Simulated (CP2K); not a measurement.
## Energy of ZrRu along an even scaling of the cell

System: ZrRu (Pm-3m, 2 atoms in the cell).
Method: Kohn-Sham DFT of a periodic cell, PBE, GTH-PBE with UZH-TZVP basis, no spin polarisation (CP2K 2026.2).

The 6 runs differ only in the geometry, by an even scaling of the cell at fixed fractional positions. The structure derives from an entry of the Crystallography Open Database.

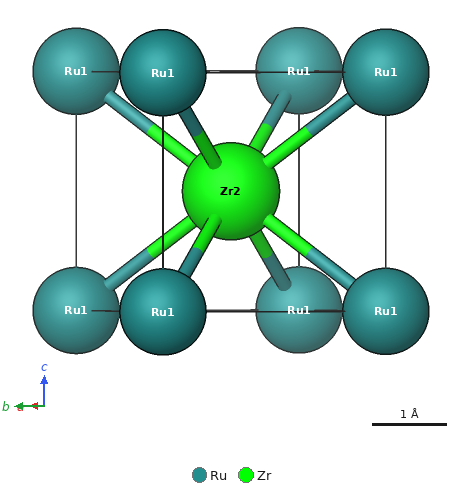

Figure 1. The structure of run 4 (ball-and-stick view of the cell of the calculation, seen at an oblique angle; atoms are numbered from 1 in the order of the input).

### Input of run 4
```
&GLOBAL
  PROJECT zrru_eos
  RUN_TYPE ENERGY_FORCE
  PRINT_LEVEL LOW
&END GLOBAL
&FORCE_EVAL
  METHOD QS
  STRESS_TENSOR ANALYTICAL
  &DFT
    BASIS_SET_FILE_NAME BASIS_MOLOPT_UZH
    POTENTIAL_FILE_NAME POTENTIAL_UZH
    WFN_RESTART_FILE_NAME previous-RESTART.kp
    &MGRID
      CUTOFF 450
      REL_CUTOFF 60
      NGRIDS 5
    &END MGRID
    &QS
      METHOD GPW
      EPS_DEFAULT 1.0E-10
    &END QS
    &KPOINTS
      SCHEME MONKHORST-PACK 8 8 8
      GAMMA_CENTERED T
      SYMMETRY T
      SYMMETRY_BACKEND SPGLIB
    &END KPOINTS
    &SCF
      SCF_GUESS RESTART
      EPS_SCF 1.0E-6
      MAX_SCF 100
      ADDED_MOS 16
      CHOLESKY OFF
      EPS_EIGVAL 1.0E-7
      &DIAGONALIZATION ON
        ALGORITHM STANDARD
      &END DIAGONALIZATION
      &MIXING ON
        METHOD BROYDEN_MIXING
        ALPHA 0.4
        BETA 1.5
        NBUFFER 8
      &END MIXING
      &SMEAR ON
        METHOD FERMI_DIRAC
        ELECTRONIC_TEMPERATURE 580.23
      &END SMEAR
    &END SCF
    &XC
      &XC_FUNCTIONAL
        &GGA_X_PBE
        &END GGA_X_PBE
        &GGA_C_PBE
        &END GGA_C_PBE
      &END XC_FUNCTIONAL
    &END XC
    &PRINT
      &KPOINTS ON
      &END KPOINTS
      &MULLIKEN ON
        &EACH
          QS_SCF 0
          GEO_OPT 0
          CELL_OPT 0
          MD 0
        &END EACH
        ADD_LAST NUMERIC
      &END MULLIKEN
      &MO ON
        ENERGIES T
        OCCUPATION_NUMBERS T
        &EACH
          QS_SCF 0
          GEO_OPT 0
          CELL_OPT 0
          MD 0
        &END EACH
        ADD_LAST NUMERIC
      &END MO
    &END PRINT
  &END DFT
  &SUBSYS
    &CELL
      A 3.2745436742 0.0000000000 0.0000000000
      B 0.0000000000 3.2745436742 0.0000000000
      C 0.0000000000 0.0000000000 3.2745436742
      PERIODIC XYZ
    &END CELL
    &COORD
      Ru  0.0000000000 0.0000000000 0.0000000000
      Zr  1.6372718371 1.6372718371 1.6372718371
    &END COORD
    &KIND Ru
      BASIS_SET TZVP-MOLOPT-PBE-GTH-q16
      POTENTIAL GTH-PBE-q16
    &END KIND
    &KIND Zr
      BASIS_SET TZVP-MOLOPT-PBE-GTH-q12
      POTENTIAL GTH-PBE-q12
    &END KIND
    &PRINT
      &ATOMIC_COORDINATES ON
      &END ATOMIC_COORDINATES
      &CELL ON
      &END CELL
    &END PRINT
  &END SUBSYS
  &PRINT
    &FORCES ON
    &END FORCES
    &STRESS_TENSOR ON
    &END STRESS_TENSOR
  &END PRINT
&END FORCE_EVAL
```

Command:
```bash
OMP_NUM_THREADS=1 cp2k.psmp -i zrru_eos.inp -o zrru_eos.out
```

Lattice vectors (Å) and fractional positions of run 4:
```
   3.274544    0.000000    0.000000
   0.000000    3.274544    0.000000
   0.000000    0.000000    3.274544
Ru  0.000000  0.000000  0.000000
Zr  0.500000  0.500000  0.500000
```

Run 5 differs from it as follows:
```diff
-      A 3.2745436742 0.0000000000 0.0000000000
-      B 0.0000000000 3.2745436742 0.0000000000
-      C 0.0000000000 0.0000000000 3.2745436742
+      A 3.2958075406 0.0000000000 0.0000000000
+      B 0.0000000000 3.2958075406 0.0000000000
+      C 0.0000000000 0.0000000000 3.2958075406
-      Zr  1.6372718371 1.6372718371 1.6372718371
+      Zr  1.6479037703 1.6479037703 1.6479037703
```

### Results, with one run withheld

| run | volume per atom (Å³) | free energy per atom, from the lowest run given (meV) | pressure (GPa) |
| --- | --- | --- | --- |
| 1 | 16.179 | 76.36 | 18.43 |
| 2 | 16.523 | 42.43 | 13.24 |
| 3 | 16.867 | 19.08 | 8.58 |
| 4 | 17.556 | 0.00 | 0.58 |
| 5 | 17.900 | ? | ? |
| 6 | 18.244 | 11.88 | −5.89 |

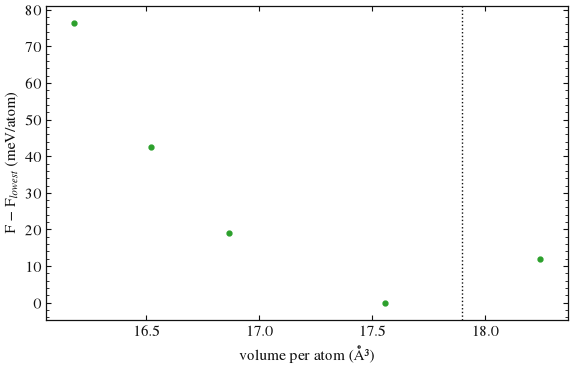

Figure 2. Free energy per atom of the runs given; the dotted line marks run 5.

Estimate the energy of run 5 from the others.

A cubic polynomial in V^(−2/3) (the Birch–Murnaghan form), fitted to the 5 runs given, misses them by under 0.01 meV per atom. With x = V^(−2/3) − 0.15097 Å⁻², it reads F = 10.701 + 6675.2 x + 1.0353e+06 x² + 1.3069e+06 x³ (meV per atom). At run 5 it gives 2.47 meV per atom, and the run itself gives 2.47. The slope of the fit gives a pressure −dF/dV of −2.82 GPa there, and the run prints −2.82 GPa. The fit has its minimum at 17.612 Å³ per atom, where V d²F/dV² gives 180 GPa: the bulk modulus at this level, since symmetry fixes the shape and the positions.

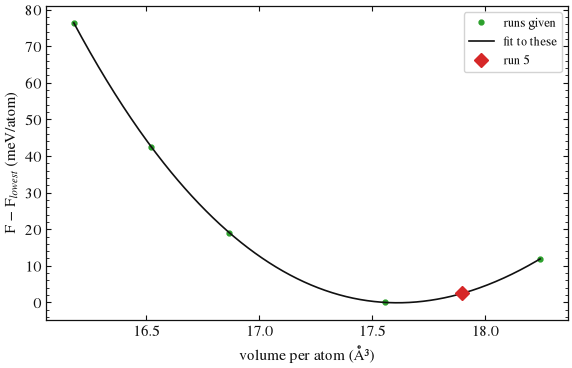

Figure 3. The fit and the withheld run.

### Some lines of the output (run 5)
```
[...]
 CELL| Volume [angstrom^3]:                                            35.800206
 CELL_REF| Volume [angstrom^3]:                                        35.800206
                        Smear method:                                FERMI_DIRAC
  Step     Update method      Time    Convergence         Total energy    Change
  Fermi energy:                                                 0.53872282562573
  Total energy:                                              -140.89771000069388
  Total energy (extrapolated to T->0):                       -140.89755946452260
 MO| E(Fermi):            0.538723 a.u.         14.659394 eV
 MO| Band gap:            0.097860 a.u.          2.662901 eV
 MO| Band gap:            0.113895 a.u.          3.099238 eV
```

Time and hardware: 6 timed runs behind this (PBE single point; inputs of 2 atoms) took 68 s to 2.1 min of wall time each (median 99 s), on one thread of Arm Neoverse V1. The hosts were shared with other jobs, which can slow a run.
